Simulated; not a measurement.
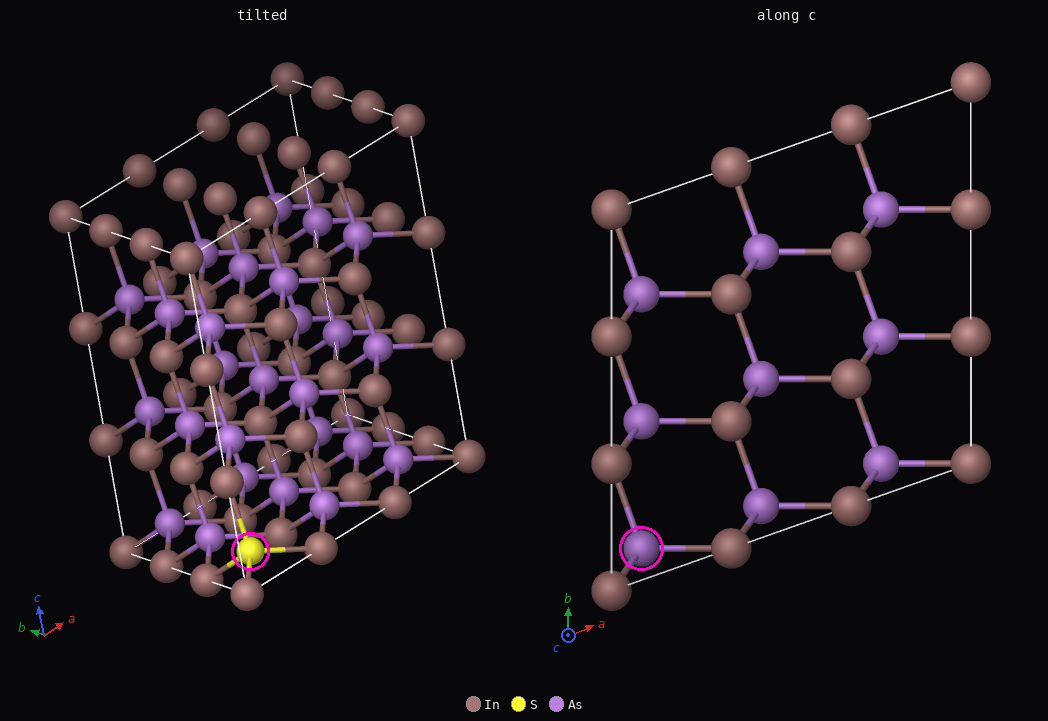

A ball-and-stick rendering, viewed slightly off an axis and along the c axis. The edges of the simulation cell are marked.

The composition is In$_{27}$As$_{26}$S.

### What is the coordination of As?

Four In in a tetrahedral arrangement.

### Look at the ringed atom: what is it and what does it bond to?

It is the only sulfur atom in the cell, bonded to four In in a tetrahedral arrangement.

### How far does the bonding extend?

The bonds build a three-dimensional framework.

The model was built from a structure as deposited in the Crystallography Open Database, repeated into a supercell with a point defect put in. Earlier steps of the study, as a rule a relaxation of our own, may have changed the cell and positions, so they can lie some per cent off the listed ones. It went into a calculation with the program.

At this level of theory the run's own cell isn't at rest (compressed, at 4 GPa), so its distances can differ from those at equilibrium, the more so the softer the solid.

Time and hardware: a run of the calculation behind this (54 atoms in its input) took 1.7 min of wall time on 4 threads of Arm Neoverse V1, with a peak memory of 6.3 GiB. The host was shared, and the program was a development build.
